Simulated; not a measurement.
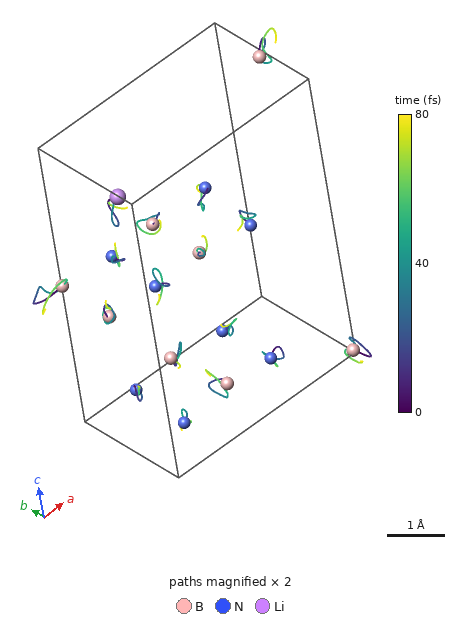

A Born-Oppenheimer molecular dynamics run of BN with an interstitial Li (17 atoms in the cell), 80 fs long. It starts from the last geometry of an earlier run, with fresh velocities. Lines trace each atom's path, coloured by time; spheres stand at the starting positions. The excursions are magnified 2 times. Seen slightly off an axis in the reduced simulation cell.

Method: DFT PBE, scalar-relativistic, plane waves, PAW. Settings: plane-wave cutoff 420 eV; k-point mesh 3 × 3 × 3; Fermi-Dirac smearing 0.05 eV; spin collinear; low-accuracy preset; Langevin thermostat (NVT); set temperature 1260 K; time step 1 fs; friction 0.005 per fs.

### Describe the motion.

In the second half of the run the atoms are, in the root-mean-square, this far from where they began (common drift taken out): B 0.14 Å, N 0.12 Å, Li 0.10 Å. The run lasts only 80 fs, too short to tell vibration from diffusion.

Limits of the set-up: the k-point mesh may be coarse for a cell with partly filled bands; the program's low-accuracy preset was used; the periodic images lie only 5.1 Å apart, so the values are limited by the cell's size.

The run took 23 min on 1 thread of Arm Neoverse V2 (shared host), peak memory 0.41 GiB.

PAW datasets: the set soft_1.
